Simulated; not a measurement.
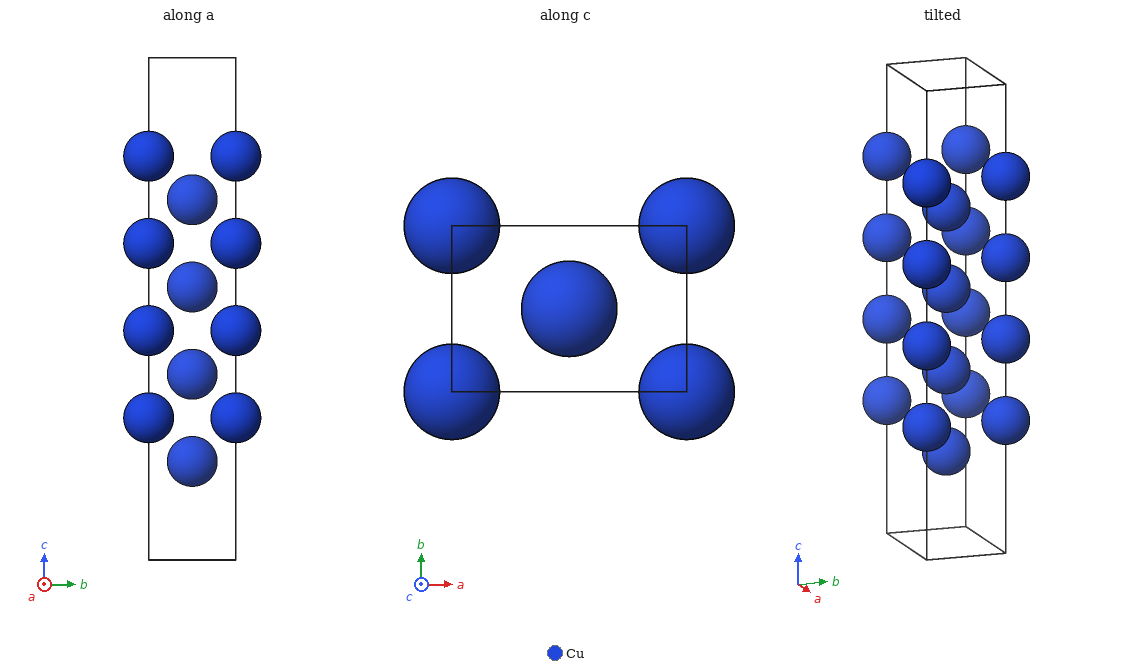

Shown here is a spheres-only view of the crystal, taken along the a axis, along the c axis and slightly off an axis. Atoms at the boundary of the simulation cell (the box) are drawn once for each face, edge or corner they touch. Cell: a = 3.615 Å, b = 2.556 Å, c = 14.725 Å, α = 90.00°, β = 90.00°, γ = 90.00°.

Explain the picture.

The element is copper. The cell holds eight atoms.

The structure comes from a structure as deposited in the Crystallography Open Database. The crystal was then opened or pressed together across a cut. It was run through an electronic-structure code as a DFT input.

Time and hardware: the PBE single point behind this took 2.4 min (wall time) on 2 threads of Intel Xeon at 2.5 GHz (Skylake/Cascade Lake). Shared host; development build.
